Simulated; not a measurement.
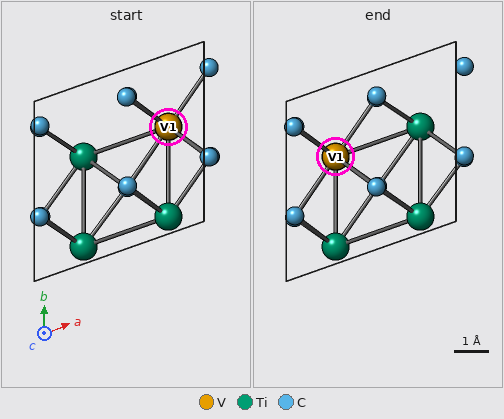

The two relaxed end points of a path for a defect cell of composition Ti₆VC₈ (15 atoms in the cell). Style: ball-and-stick. Shown: the reduced simulation cell (origin moved), along the c axis. The moving atom is ringed, with any periodic copies. Lengths and directions refer to the drawn axes. Bonds to atoms that aren't drawn are left out.

Computed with an electronic-structure code, DFT PBE, scalar-relativistic, plane waves, PAW.

Input
```yaml
crystal:
  lattice:
    - [0.0, 4.3327798708, -4.3327798708]
    - [-4.3327798708, 0.0, -4.3327798708]
    - [-4.3327798708, 4.3327798708, 0.0]
  atoms:
    - { symbol: V, position: [0.0, 0.5, 0.0] }
    - { symbol: Ti, position: [0.0, 0.0, 0.0] }
    - { symbol: Ti, position: [0.5, 0.0, 0.0] }
    - { symbol: Ti, position: [0.0, 0.5, 0.5] }
    - { symbol: Ti, position: [0.5, 0.5, 0.5] }
    - { symbol: Ti, position: [0.0, 0.0, 0.5] }
    - { symbol: Ti, position: [0.5, 0.0, 0.5] }
    - { symbol: C, position: [0.7522617415, 0.7477382585, 0.2477382585] }
    - { symbol: C, position: [0.2426041935, 0.7573958065, 0.2573958065] }
    - { symbol: C, position: [0.7594488519, 0.2513320041, 0.2486679959] }
    - { symbol: C, position: [0.2405511481, 0.2513320041, 0.2486679959] }
    - { symbol: C, position: [0.7594488519, 0.7486679959, 0.7513320041] }
    - { symbol: C, position: [0.2405511481, 0.7486679959, 0.7513320041] }
    - { symbol: C, position: [0.7573958065, 0.2426041935, 0.7426041935] }
    - { symbol: C, position: [0.2477382585, 0.2522617415, 0.7522617415] }
basis:
  ecutwfc: 420
  xc_grid: 2
kpoints:
  mp_grid: { grid: [5, 5, 5], shift: [0.0, 0.0, 0.0] }
hamiltonian:
  xc: pbe
scf:
  occupations: { method: gaussian, width: 0.1 }
output:
  forces: true
neb:
  images: 5
  f_tol: 0.05
  max_iterations: 70
  order_check: false
  final_atoms:
    - { symbol: V, position: [-0.5, 0.5, 0.0] }
    - { symbol: Ti, position: [0.0, 0.0, 0.0] }
    - { symbol: Ti, position: [0.5, 0.0, 0.0] }
    - { symbol: Ti, position: [0.0, 0.5, 0.5] }
    - { symbol: Ti, position: [0.5, 0.5, 0.5] }
    - { symbol: Ti, position: [0.0, 0.0, 0.5] }
    - { symbol: Ti, position: [0.5, 0.0, 0.5] }
    - { symbol: C, position: [0.7426030605, 0.7573969395, 0.2573969395] }
    - { symbol: C, position: [0.2522635022, 0.7477364978, 0.2477364978] }
    - { symbol: C, position: [0.7405504568, 0.2513334324, 0.2486665676] }
    - { symbol: C, position: [0.2594495432, 0.2513334324, 0.2486665676] }
    - { symbol: C, position: [0.7405504568, 0.7486665676, 0.7513334324] }
    - { symbol: C, position: [0.2594495432, 0.7486665676, 0.7513334324] }
    - { symbol: C, position: [0.7477364978, 0.2522635022, 0.7522635022] }
    - { symbol: C, position: [0.2573969395, 0.2426030605, 0.7426030605] }
```

Launched with:
```bash
dft run input.yaml --threads 4 --pin off --max-ram 10240MiB --backend cpu --events-out ev --progress --plain --runs-dir out
```

What barrier does the band find between them, and by what path?

Answer. The two ends have the same energy, and the highest point, image 3, lies 5.41 eV above the start. The V atom travels furthest, 3.06 Å from end to end, along −a, on a straight line. At the highest image its nearest neighbour (C) is 1.81 Å away, against 2.12 Å at the start, and the surrounding atoms stand up to 0.29 Å off the mean of their end positions. The band converged in 6 iterations. The largest component of the band force went from 8.3 to 0.015 eV/Å. The climbing image converged on the top of the path. Its curvatures weren't checked.

Energies of the converged images:

```json
{"image": "0", "path (Å)": "0.00", "E (eV)": "0.000"}
{"image": "1", "path (Å)": "0.54", "E (eV)": "0.838"}
{"image": "2", "path (Å)": "1.08", "E (eV)": "3.441"}
{"image": "3", "path (Å)": "1.63", "E (eV)": "5.406"}
{"image": "4", "path (Å)": "2.17", "E (eV)": "3.441"}
{"image": "5", "path (Å)": "2.71", "E (eV)": "0.838"}
{"image": "6", "path (Å)": "3.25", "E (eV)": "0.000"}
```

The geometry at the top of the path:

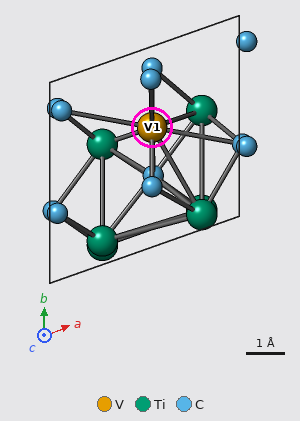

Limits of the set-up: the periodic images lie only 6.1 Å apart, so the values are limited by the cell's size.

Cost: 25 min on 4 threads of Intel(R) Xeon(R) Processor @ 2.50GHz (Skylake/Cascade Lake), on a shared host, peak memory 3.2 GiB.
